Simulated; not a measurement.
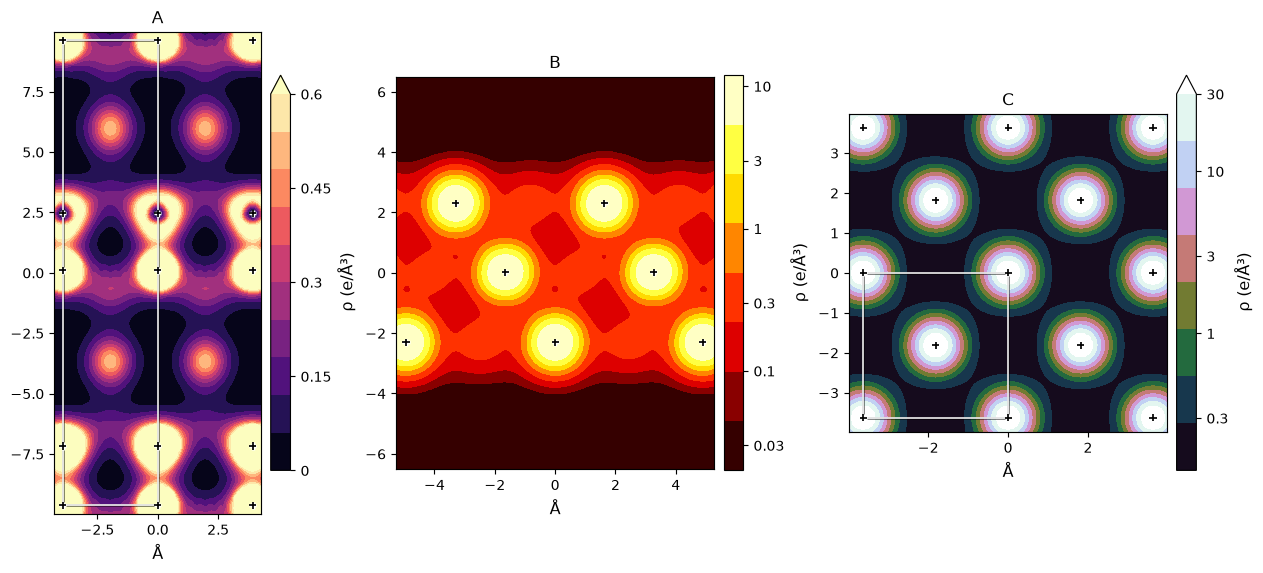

The valence electron density of 3 systems, each on a plane through atoms (crosses mark nuclei in the plane).

Level of theory: DFT PBE, scalar-relativistic, plane waves, PAW.

System 1: Pt (slab), the (110) plane of the calculation cell, a cut from vacuum to vacuum. 

```
Pt
1.0
     5.68022    0.00000    0.00000
    -2.84011    4.91921    0.00000
     0.00000    0.00000   30.74302
Pt
12
Direct
  0.50214 0.16923 0.60240
  0.00039 0.16453 0.60240
  0.49744 0.66627 0.60240
  0.99999 0.66668 0.60481
  0.33331 0.33336 0.67742
  0.83215 0.33155 0.67805
  0.33512 0.83401 0.67805
  0.83265 0.83452 0.67805
  0.16611 0.49912 0.75220
  0.66620 0.50056 0.75220
  0.16755 0.00047 0.75220
  0.66662 0.00005 0.75233
```

System 2: Cu, the (010) plane of the conventional cell. Space group Fm-3m; a cell that goes back to a database of computed crystals (as listed there, or changed since), not necessarily the ambient phase; computed without spin polarisation.

System 3: Ga2AsP, the (010) plane of the conventional cell. Space group R3m; a cell that goes back to a database of computed crystals (as listed there, or changed since), not necessarily the ambient phase; computed pressure about 3 GPa in this cell.

```
Ga P As
1.0
     3.93022    0.00000    0.00000
    -1.96511    3.40367    0.00000
     0.00000    0.00000   19.25179
Ga P As
6 3 3
Direct
  0.66667 0.33333 0.33089
  0.33333 0.66667 0.66422
  0.00000 0.00000 0.99756
  0.33333 0.66667 0.16916
  0.00000 0.00000 0.50249
  0.66667 0.33333 0.83582
  0.33333 0.66667 0.29169
  0.00000 0.00000 0.62502
  0.66667 0.33333 0.95835
  0.00000 0.00000 0.12493
  0.66667 0.33333 0.45827
  0.33333 0.66667 0.79160
```

**Which map belongs to which system?**

Panel A is system 3, Ga2AsP: the plane holds Ga, P and As. Ga–P (2.36 Å): the density is about 0.55 e/Å³ at the midpoint. Panel B is system 1, Pt: the plane holds Pt. Pt–Pt (2.81 Å): ρ is about 0.35 e/Å³ halfway. Panel C is system 2, Cu: the plane holds Cu. Cu–Cu (2.57 Å): the density is about 0.26 e/Å³ at the midpoint.

Wall times: PBE cell relaxation, 1.5 s on 8 threads; PBE single point (2 runs, 4 to 12 atoms), 24 to 79 s each on 1 to 8 threads. They ran on various AMD EPYC, Arm Neoverse and Intel Xeon processors. Launch command of the longest: `dft run input.yaml --threads 1 --pin off --max-ram 2560MiB --backend cpu --events-out ev --progress --plain --runs-dir out`. This isn't a like-for-like benchmark. The hosts were shared, and the program was a development build.
